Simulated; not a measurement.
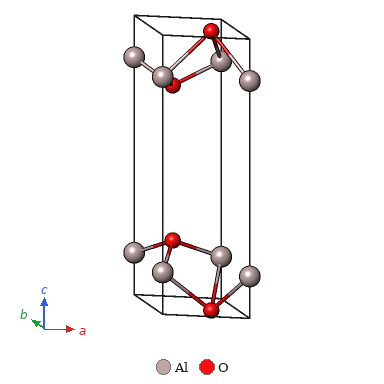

System: Al₂O₃, space group P-6m2 (No. 187). The picture shows the cell.

Structure:
```
CELL_PARAMETERS angstrom
2.88432 0.00000 0.00000
-1.44216 2.49790 0.00000
0.00000 0.00000 9.33675
ATOMIC_POSITIONS crystal
Al 0.00000 0.00000 0.14999
Al 0.00000 0.00000 0.85001
O 0.33333 0.66667 0.22232
O 0.66667 0.33333 0.00000
O 0.33333 0.66667 0.77768
```

Calculation: one atom of a crystal moved over a plane, all else fixed, by plane-wave density functional theory with PAW datasets, free energies less that of the undisturbed cell. Level: LDA, no spin polarisation.

wave cutoff 420 eV; k mesh 12×12×4; occupations Gaussian; smearing width 0.05 eV; k shift (0, 0, 0) (mesh steps); start as given; moved atom 4; direction 1 (0.7071, 0.7071, 0) (Cartesian unit vector); direction 2 (0, 0, 1) (Cartesian unit vector).

Predict the map of the energy change over displacement d2 and displacement d1. The grid: displacement d2 −0.3, −0.15, 0, 0.15, 0.3 Å; displacement d1 −0.3, −0.15, 0, 0.15, 0.3 Å.

At the origin the energy is lower than all eight neighbouring grid points, so a minimum lies at or close to the given structure. The energy change is least, 0.0000 eV/cell, at displacement d2 of 0 Å and displacement d1 of 0 Å, and largest, 0.9824 eV/cell, at displacement d2 of −0.3 Å and displacement d1 of −0.3 Å (and at equivalent points). Near the origin the softest direction lies along displacement d1; the curvature across the valley is 6.1 times that along it.

Energy change (eV/cell); rows displacement d1 (Å), columns displacement d2 (Å):
```
         -0.3   -0.15       0    0.15     0.3
 -0.3  0.9824  0.3237  0.1030  0.3237  0.9824
-0.15  0.7816  0.2181  0.0278  0.2181  0.7816
    0  0.7174  0.1814  0.0000  0.1814  0.7174
 0.15  0.7798  0.2208  0.0318  0.2208  0.7798
  0.3  0.9641  0.3425  0.1331  0.3425  0.9641
```

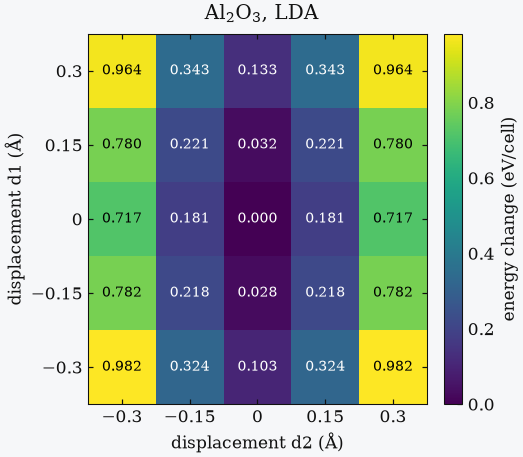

Keep in mind: reference crystal is not relaxed.

Timing: 15 of the runs behind this (LDA single point; inputs of 5 atoms) took 15 to 69 s of wall time each (median 57 s), on one thread of Intel Xeon at 2.5 GHz (Skylake/Cascade Lake). Launch command: `dft run input.yaml --threads 1 --pin off --max-ram 2560MiB --backend cpu --events-out ev --progress --plain --runs-dir out`. The hosts were shared with other jobs. The program was a development build.
